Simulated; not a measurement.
System: Al₂O₃ (space group P-3m1).

Method: all-electron LAPW DFT, no spin polarisation; energies at scaled volumes of the given cell, shape and fractions fixed, counted from the fit's minimum, third-order Birch-Murnaghan fit. All runs: no spin polarisation.

k mesh 10×10×4; occupations Fermi–Dirac; smearing width 0.05 eV; potentials all electron LAPW, scalar relativistic.

What does the calculation give for the energy against volume, with one curve for each functional? The cases: PBEsol; LDA.

The fitted equilibrium volumes, smallest first, are LDA 11.365, PBEsol 11.673 Å³/atom. The fitted bulk moduli, smallest first, are PBEsol 168.7, LDA 179.6 GPa.

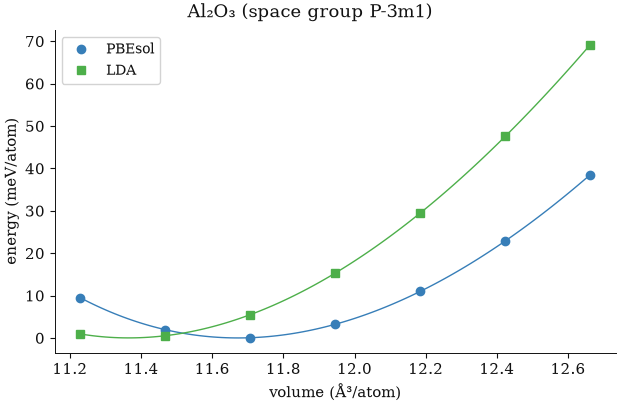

Limits of the calculation: the atomic fractions, and in a volume scan the shape, are frozen while scaling, which makes layered, chain and framework solids too stiff.

Wall-clock times with 5 atoms in the input: LDA equation of state, 48 s; PBEsol equation of state, 51 s. They ran on 4 threads of Intel Xeon Platinum 8488C (Sapphire Rapids). Each time covers all that its run computed. The hosts were shared, so the times are rough. The program was a development build.
